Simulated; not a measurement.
## Single-point calculation, with input and output: Co (part 2 of 2)

Continued. System: Co (Fm-3m, 2 atoms in the cell). Method: DFT, HSE06, PAW, plane waves, scalar-relativistic, spin-polarised; cutoff 420 eV, 6×3×6 k-mesh, Gaussian smearing of 0.1 eV, collinear spins. The structure derives from an entry of the Crystallography Open Database. It belongs to a series of runs on one base structure; here: parallel moments, plain SCF.

## Log, continued
```
SCF iter   1: F=—  HF=-10248.379210 eV  |F-HF|=—  |Δ(HF+E_count)|=         —  Δρ=4.02e-4 (↑4.02e-4 ↓3.02e-4)  dr2=3.32e-5  dr2_m=1.57e-5  M=3.722 μB ∫|m|=4.481 μB  β_m=0.30  ethr=4.74e-5  ⟨swp⟩=2.5  Hψ=1721  notcnv=0
preconditioner: auto → none  [insulator: Δε(μ)=0.327 eV  Ē_g=13.108 eV  σ=0.100 eV  W_gap=0.51  n_scr=2 (ndim 8)  ℏωp=33.0 eV  f_vac=0.000  D(μ)=1.79/eV (n_scr^D=22)]
SCF iter   2: F=—  HF=-10248.379255 eV  |F-HF|=—  |Δ(HF+E_count)|=   4.54e-5  Δρ=1.71e-4 (↑1.19e-4 ↓1.71e-4)  dr2=1.06e-5  dr2_m=2.93e-6  M=3.722 μB ∫|m|=4.480 μB  β_m=0.45  ethr=7.85e-8  ⟨swp⟩=4.2  Hψ=2113  notcnv=0
SCF iter   3: F=—  HF=-10248.379258 eV  |F-HF|=—  |Δ(HF+E_count)|=   2.35e-6  Δρ=1.09e-4 (↑3.65e-5 ↓1.09e-4)  dr2=8.49e-6  dr2_m=8.13e-7  M=3.721 μB ∫|m|=4.480 μB  β_m=0.65  ethr=1.14e-8  ⟨swp⟩=3.0  Hψ=1571  notcnv=0
SCF iter   4: F=—  HF=-10248.379259 eV  |F-HF|=—  |Δ(HF+E_count)|=   1.25e-6  Δρ=3.44e-5 (↑1.17e-5 ↓3.44e-5)  dr2=7.13e-6  dr2_m=9.76e-8  M=3.721 μB ∫|m|=4.480 μB  β_m=0.83  ethr=4.02e-9  ⟨swp⟩=3.0  Hψ=1452  notcnv=0
SCF iter   5: F=—  HF=-10248.379306 eV  |F-HF|=—  |Δ(HF+E_count)|=   4.68e-5  Δρ=1.25e-4 (↑1.25e-4 ↓6.56e-5)  dr2=2.21e-6  dr2_m=1.50e-6  M=3.721 μB ∫|m|=4.479 μB  β_m=0.83  ethr=2.75e-10  ⟨swp⟩=4.9  Hψ=2773  notcnv=0
SCF iter   6: F=—  HF=-10248.379306 eV  |F-HF|=—  |Δ(HF+E_count)|=   3.22e-7  Δρ=3.77e-5 (↑2.59e-5 ↓3.77e-5)  dr2=1.05e-6  dr2_m=2.09e-7  M=3.721 μB ∫|m|=4.479 μB  β_m=0.77  ethr=2.75e-10  ⟨swp⟩=4.0  Hψ=2156  notcnv=0
SCF iter   7: F=—  HF=-10248.379306 eV  |F-HF|=—  |Δ(HF+E_count)|=   3.02e-8  Δρ=7.67e-6 (↑7.67e-6 ↓5.11e-6)  dr2=1.05e-6  dr2_m=7.26e-9  M=3.721 μB ∫|m|=4.479 μB  β_m=0.88  ethr=3.94e-11  ⟨swp⟩=3.4  Hψ=1790  notcnv=0
SCF iter   8: F=—  HF=-10248.379311 eV  |F-HF|=—  |Δ(HF+E_count)|=   4.83e-6  Δρ=8.95e-5 (↑5.28e-5 ↓8.95e-5)  dr2=1.43e-7  dr2_m=1.01e-6  M=3.721 μB ∫|m|=4.478 μB  β_m=0.88  ethr=1.10e-11  ⟨swp⟩=5.0  Hψ=2848  notcnv=0
SCF iter   9: F=—  HF=-10248.379311 eV  |F-HF|=—  |Δ(HF+E_count)|=   3.21e-7  Δρ=1.02e-5 (↑1.02e-5 ↓8.29e-6)  dr2=1.01e-8  dr2_m=1.75e-8  M=3.721 μB ∫|m|=4.478 μB  β_m=0.91  ethr=1.10e-11  ⟨swp⟩=4.1  Hψ=2377  notcnv=0
SCF iter  10: F=—  HF=-10248.379311 eV  |F-HF|=—  |Δ(HF+E_count)|=   4.46e-9  Δρ=3.00e-6 (↑3.00e-6 ↓1.98e-6)  dr2=9.26e-9  dr2_m=1.25e-9  M=3.721 μB ∫|m|=4.478 μB  β_m=0.95  ethr=4.54e-12  ⟨swp⟩=3.2  Hψ=1603  notcnv=0
SCF iter  11: F=-10248.379311 eV  HF=-10248.379311 eV  |F-HF|=1.27e-11  |Δ(HF+E_count)|=  3.04e-10  Δρ=5.15e-7 (↑1.63e-7 ↓5.15e-7)  dr2=9.37e-9  dr2_m=2.29e-11  M=3.721 μB ∫|m|=4.478 μB  ethr=1.02e-12 (applied; sched 1.00e-12)  ⟨swp⟩=2.9  Hψ=1551  notcnv=0
SCF 3 converged in 11 iterations: F = -10248.379311 eV  dr2 = 9.37e-9
  Residual-converged pass: ⟨swp⟩=2.0  Hψ=1082  notcnv=0  max |occ|·‖R‖ = 2.1e-6 eV (tolerance 2.1e-6 eV)  dr2=9.37e-9  dr2_m=2.35e-11  dr2_onsite=5.75e-11  max |Δocc| = 1.8e-13
hybrid outer 2: dexx = +8.353e-5 eV, tail = 2.65e-6 eV, Δε = 2.49e-2 eV (about 2.38e-3 eV left of the loop's levels)
Exchange kernel: α = 0.2500, screened, ω = 0.2079 Å⁻¹, Wigner–Seitz truncation, v(0) = 1017.9038 eV·Å³, q-mesh 6×3×6, nearest image of the exchange supercell L = 15.14 Å, pair-density grid 12×24×12, without the augmentation charges, whose exchange is taken in its separable form by FFT convolution over the k-point  [...]
Frozen-core exchange: fock
SCF iter   1: F=—  HF=-10248.379320 eV  |F-HF|=—  |Δ(HF+E_count)|=         —  Δρ=2.35e-5 (↑2.35e-5 ↓1.27e-5)  dr2=9.62e-8  dr2_m=3.84e-8  M=3.721 μB ∫|m|=4.478 μB  β_m=0.30  ethr=2.03e-8  ⟨swp⟩=2.4  Hψ=1557  notcnv=0
preconditioner: auto → none  [insulator: Δε(μ)=0.335 eV  Ē_g=13.110 eV  σ=0.100 eV  W_gap=0.52  n_scr=2 (ndim 8)  ℏωp=33.0 eV  f_vac=0.000  D(μ)=1.80/eV (n_scr^D=22)]
SCF iter   2: F=—  HF=-10248.379320 eV  |F-HF|=—  |Δ(HF+E_count)|=   3.53e-9  Δρ=1.06e-5 (↑7.00e-6 ↓1.06e-5)  dr2=2.51e-8  dr2_m=1.43e-8  M=3.721 μB ∫|m|=4.478 μB  β_m=0.65  ethr=2.07e-10  ⟨swp⟩=3.6  Hψ=1850  notcnv=0
SCF iter   3: F=—  HF=-10248.379320 eV  |F-HF|=—  |Δ(HF+E_count)|=   1.56e-8  Δρ=3.39e-6 (↑3.16e-6 ↓3.39e-6)  dr2=2.47e-8  dr2_m=1.93e-9  M=3.721 μB ∫|m|=4.478 μB  β_m=0.82  ethr=7.40e-12  ⟨swp⟩=4.0  Hψ=1939  notcnv=0
SCF iter   4: F=—  HF=-10248.379320 eV  |F-HF|=—  |Δ(HF+E_count)|=   1.07e-7  Δρ=5.44e-6 (↑5.44e-6 ↓3.91e-6)  dr2=5.84e-9  dr2_m=2.85e-9  M=3.721 μB ∫|m|=4.478 μB  β_m=0.82  ethr=1.53e-12 (applied; sched 1.38e-12)  ⟨swp⟩=4.4  Hψ=2337  notcnv=0
SCF iter   5: F=-10248.379320 eV  HF=-10248.379320 eV  |F-HF|=1.09e-11  |Δ(HF+E_count)|=   1.18e-9  Δρ=2.51e-7 (↑1.27e-7 ↓2.51e-7)  dr2=3.00e-9  dr2_m=4.37e-12  M=3.721 μB ∫|m|=4.478 μB  ethr=1.38e-12  ⟨swp⟩=3.5  Hψ=1949  notcnv=0
SCF 4 converged in 5 iterations: F = -10248.379320 eV  dr2 = 3.00e-9
  Residual-converged pass: ⟨swp⟩=1.6  Hψ=824  notcnv=0  max |occ|·‖R‖ = 2.1e-6 eV (tolerance 2.1e-6 eV)  dr2=3.00e-9  dr2_m=4.37e-12  dr2_onsite=6.91e-11  max |Δocc| = 4.5e-13
```

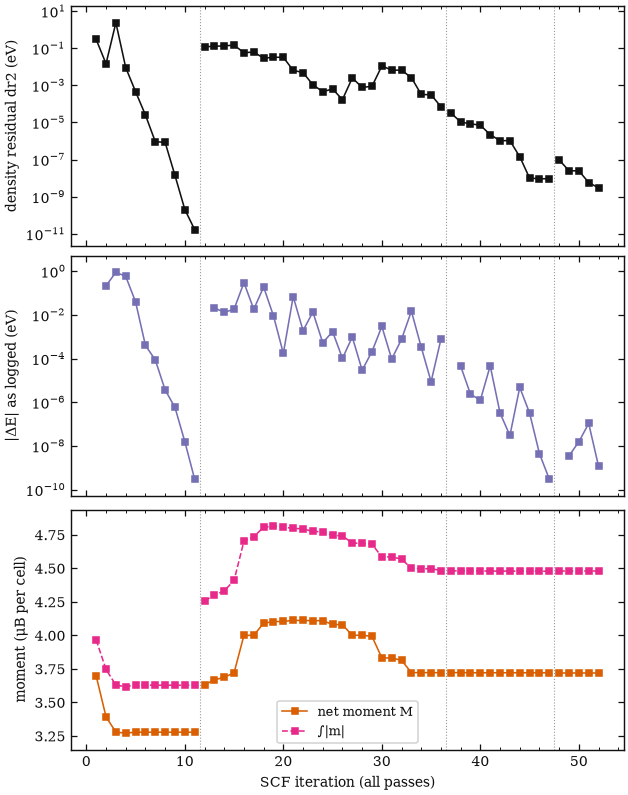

Figure 1. Convergence of the self-consistent field: density residual dr2, size of the energy change and magnetic moment against the SCF iteration. The run starts with a semilocal functional; after that each stretch between dotted lines is one SCF of the hybrid functional between two exact rebuilds of the exchange operator by the outer loop. Early passes are stopped at a loose threshold. The passes take 11, 25, 11 and 5 iterations. The net moment starts and ends at 3.7 μB per cell.

```
hybrid outer 3: dexx = +1.429e-7 eV, tail = 1.30e-8 eV, Δε = 1.21e-3 eV (about 3.32e-4 eV left of the loop's levels), ΔF = 3.79e-29 eV/Å (tail 1.23e-29)
the last iteration of the SCF fills more bands at one k-point than at another: 18 at σ=↑ k=7 and 20 at σ=↑ k=0; 14 at σ=↓ k=3 and 16 at σ=↓ k=0 (a band counts as filled where it holds over half of its capacity, the bands of one level by their mean; [...]
this state was not tested for a lower state beside it, because the functional holds exact exchange (a hybrid, or Hartree-Fock), whose exchange loop this test does not read (fock_operator); [...]
hybrid SCF converged: 3 outer / 41 inner (+11 warm-up), last move |dexx| = 1.43e-7 eV, tail = 1.30e-8 eV
Magnetization: 3.7213 μB (18.8606 up, 15.1394 down)
Absolute magnetization: 4.4818 μB (∫|ρ↑−ρ↓|, with the PAW one-centre terms)
Spin contamination: 0.2232 ħ² per cell (⟨S²⟩ above its minimum at these occupations)
Per-site moments (μB) at R_I (Å): [(2.0206149045999515, 1.0409531057881523), (2.0206149045999515, 1.0409531057881523)]
Free energy (F): -10248.379320 eV
Frozen-core exchange: fock
Harris-Foulkes:  -10248.379320 eV  (|F-HF|=1.09e-11)
Internal energy: -10248.370317 eV  (E = F + TS)
E sigma→0 (E₀):  -10248.374819 eV
Entropy (-TS):   -0.009003 eV (-4.502 meV/atom)
Fermi energy:    17.846519 eV
--- Per-component energies (eV) ---
  E_band       = -624.034162
  E_kinetic    = 905.238019
  E_local      = -5809.828396  (includes V_loc(G=0)·N_el)
  E_nonlocal   = 920.091290
  E_hartree    = 2435.013557
  E_xc         = -251.505315
  E_vxc        = -321.958811  (∫ρ·V_xc dr)
  E_exx        = -169.219484  (= α·E_x^exact, valence–valence)
  E_paw        = -2931.434787  (= ΣΔE_a)
  E_vpaw       = -849.164849  (= ΣTr[D̂ρ^β])
  E_aug_tail   = 0.000128  (compensation charges beyond the density's cutoff)
  E_ewald      = -5346.304712
  E_core_change = -0.420615  (= ΣΔE_core)
  E_smearing   = -0.009003  (= −TS)
  E_closure    = 0.000000  (closes the sum)
  Σ components = -10248.379320   (vs F -10248.379320, Δ=0.00e0)
--- Forces (eV/Å), atoms counted from 1 ---
  atom   1  Co     0.00000000    -0.00000000    -0.00000000
  atom   2  Co     0.00000000    -0.00000000     0.00000000
  max |Σ_I F_I| component: 5.47e-29 eV/Å
--- Stress (GPa, compression-positive) ---
       -2.258597      -0.000226       0.000226
       -0.000226      -2.258597      -0.000226
        0.000226      -0.000226      -2.258597
  P = ⅓ Tr σ = -2.2586 GPa (-22.586 kbar)
--- Band table (eV; the first three rows and the last of 32) ---
  k-point 0 ↑: bands = ["-84.9645", "-84.9161", "-46.8498", "-46.6019", "-46.6019", "-46.5556", "-46.5556", "-46.5556", "7.7972", "10.8399", "12.4828", "12.4828", "12.9874", "12.9874", "12.9874", "13.3856", "13.3856", "14.7579", "14.7579", "17.3205", "23.7831"]
  k-point 1 ↑: bands = ["-84.9524", "-84.9121", "-46.8208", "-46.6443", "-46.6289", "-46.6187", "-46.5670", "-46.5670", "8.9437", "11.3043", "12.0548", "12.8098", "12.9076", "13.0347", "13.0348", "13.4553", "13.5166", "13.5166", "14.8115", "18.9194", "25.0308"]
  k-point 2 ↑: bands = ["-84.9281", "-84.9044", "-46.8052", "-46.7759", "-46.6862", "-46.6525", "-46.5901", "-46.5901", "10.7052", "10.7437", "11.5285", "12.6743", "12.6743", "13.7812", "14.0677", "14.0714", "14.3090", "14.3090", "15.0149", "20.0804", "28.8547"]
  k-point 15 ↓: bands = ["-81.6263", "-81.6263", "-43.2971", "-43.2615", "-43.2516", "-43.1998", "-43.1119", "-43.0961", "13.8239", "14.0348", "14.9165", "15.3191", "15.6186", "15.6994", "18.2021", "18.2774", "20.2348", "20.2961", "24.1382", "24.3685", "25.7406"]
  guard bands above this table: 3 of the run's 24 bands. The solve was not asked for them (output.publish_guard_bands: true or output.eigenvalues: true publishes all)
```

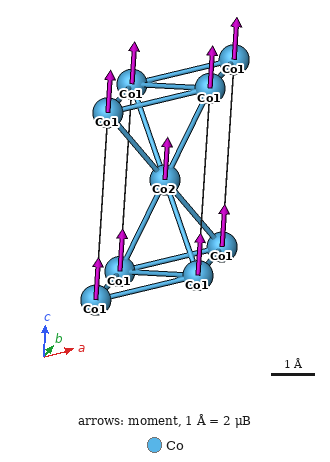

Figure 2. Magnetic moments of the sites as pink arrows (ball-and-stick view of the reduced cell, seen slightly off an axis; atoms are numbered from 1 in the order of the input); small moments hardly show. The run is collinear, so the axis drawn is arbitrary. Site moments: Co1, Co2 (2.02 μB). They are counted near the atoms and needn't add up to the moment of the cell.

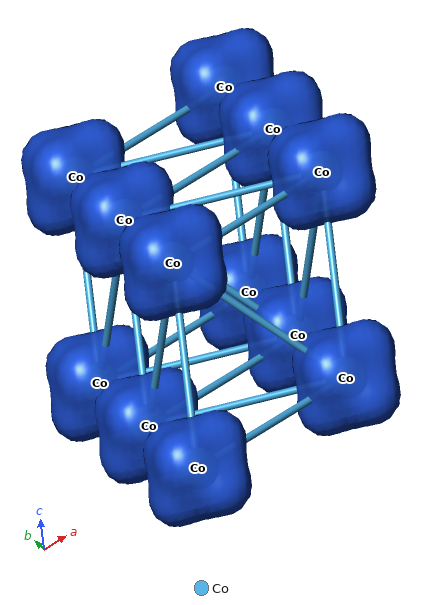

Figure 3. Isosurface of the spin density at +0.4 e/Å³ (blue), seen slightly off an axis. Sticks mark near contacts. The outline is the calculation cell. The cell of the calculation (2 atoms) carries 3.7 μB net. Core electrons are frozen (PAW), so the fields are smoothed inside the atomic spheres.

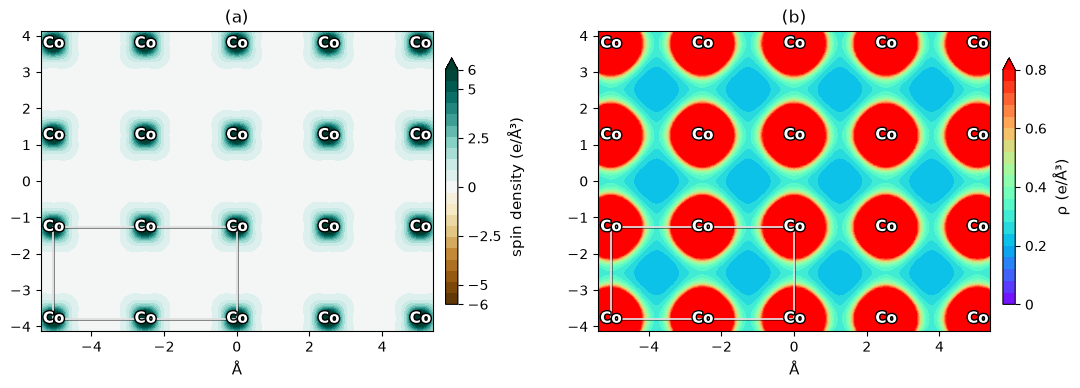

Figure 4. (a) spin density; (b) valence pseudo-density on the (101) plane of the calculation cell. The section cuts through Co sites. Co–Co (2.52 Å): ρ is about 0.31 e/Å³ halfway. Away from the nuclei the density in this plane falls to 0.2 e/Å³ at its lowest. The cell of the calculation (2 atoms) carries 3.7 μB net.

The run was set up as follows.

## The input
```yaml
crystal:
  lattice:
    - [0.0, 1.7844, 1.7844]
    - [3.5688, 0.0, 3.5688]
    - [1.7844, 1.7844, 0.0]
  atoms:
    - { symbol: Co, position: [0.0, 0.0, 0.0], spin: 3.0 }
    - { symbol: Co, position: [0.0, 0.5, 0.0], spin: 3.0 }
magnetization:
  spin_polarized: true
hamiltonian:
  xc: hse06
  pseudopotentials: { kind: paw }
basis:
  ecutwfc: 420
kpoints:
  mp_grid: { grid: [6, 3, 6] }
scf:
  occupations: { method: gaussian, width: 0.1 }
  lower_state_search: "off"
output:
  forces: true
  stress: true
  write_density: true
  write_potential: true
  elf: true
  volumetric_format: npy
```

Command:
```bash
dft run input.yaml --threads 4 --pin off --max-ram 10240MiB --backend cpu --events-out ev --progress --plain --runs-dir out
```

## Results in brief

| quantity | value |
| --- | --- |
| outcome | converged |
| space group (tolerance 0.01 Å) | Fm-3m (225) |
| electrons treated | 34 |
| free energy | −10248.3793 eV |
| Fermi energy | 17.847 eV |
| net moment of the cell | 3.72 μB |
| integrated absolute moment | 4.48 μB |
| pressure | −2.26 GPa |
| largest force (length of the vector) | under 0.001 eV/Å |
| hardware | 4 threads of Arm Neoverse V1, 24 GiB of memory available, shared host |
| wall time | 14 s (CPU time 47 s) |
| peak memory | 0.56 GiB |

## Remarks

Warnings of the run: the state was not tested for a lower one; the exchange loop's threshold is looser than advised for the stress; the SCF threshold is looser than advised for the printed stress. The k-point mesh is coarse for a cell of this size, so the results may not be converged.
